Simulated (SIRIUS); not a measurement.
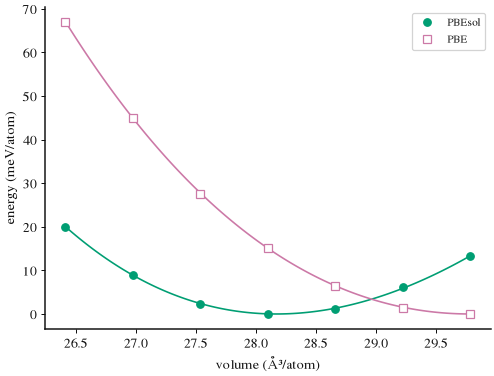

Calculation (SIRIUS 7.12.0): all-electron LAPW DFT, no spin polarisation; energies at scaled volumes of the given cell, shape and fractions fixed, counted from the fit's minimum, third-order Birch-Murnaghan fit. All runs: no spin polarisation.

k mesh 7×7×4; occupations Fermi–Dirac; smearing width 0.05 eV; potentials all electron FP LAPW.

Energy against volume, with one curve for each functional, for CdSe (space group P6_3mc).

The fitted equilibrium volumes, smallest first, are PBEsol 28.173, PBE 29.785 Å³/atom. The fitted bulk moduli, smallest first, are PBE 46.0, PBEsol 51.6 GPa.

Keep in mind: the fit and the printed pressures may not fully agree, or the minimum may lie near the end of the range (PBE); the atomic fractions, and in a volume scan the shape, are frozen while scaling, which makes layered, chain and framework solids too stiff.

Timing: of two timed runs behind this (inputs of 4 atoms), the shorter needed 26 min of wall time and the longer 32 min, on one thread of AMD EPYC 7R43 (Zen 3) or Arm Neoverse V2. The hosts were shared, so the times are rough.
